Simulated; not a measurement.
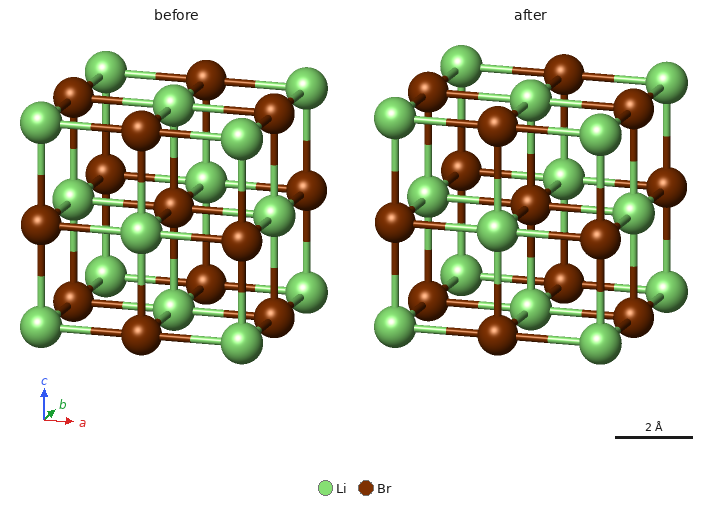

Left: a symmetric starting cell of LiBr. Right: the same structure after one change, at the same scale. The picture is a ball-and-stick view of the conventional cell (4 times the calculation's cell), seen slightly off an axis. Lengths and directions refer to the drawn axes.

The calculation used DFT PBE, scalar-relativistic, plane waves, PAW. (plane-wave cutoff 420 eV; k-point mesh 8 × 8 × 8; occupations gaussian; smearing width 0.02 eV; no spin polarisation)

Which change leads from the left to the right?

All lengths are scaled by +2.3 % (volume +7.0 %), the atoms keeping their fractional coordinates. No relaxation follows. The starting cell wasn't computed here and needn't be at equilibrium, so pressure and forces aren't due to the change alone.

How do the computed properties respond?

The pressure is −1.3 GPa (not all of it need come from the change, since the unchanged cell can be under pressure at this level too). All forces vanish by symmetry. Among the bonded contacts that change: Br–Li 2.744 → 2.807 Å. The space group stays Fm-3m (No. 225).

The PBE single point behind this (2 atoms in its input) needed 3 s of wall time on one thread (processor not recorded). The command was `dft run input.yaml --threads 1 --pin off --max-ram 1331MiB --backend cpu --events-out ev --progress --plain --runs-dir out`. The program was a development build.
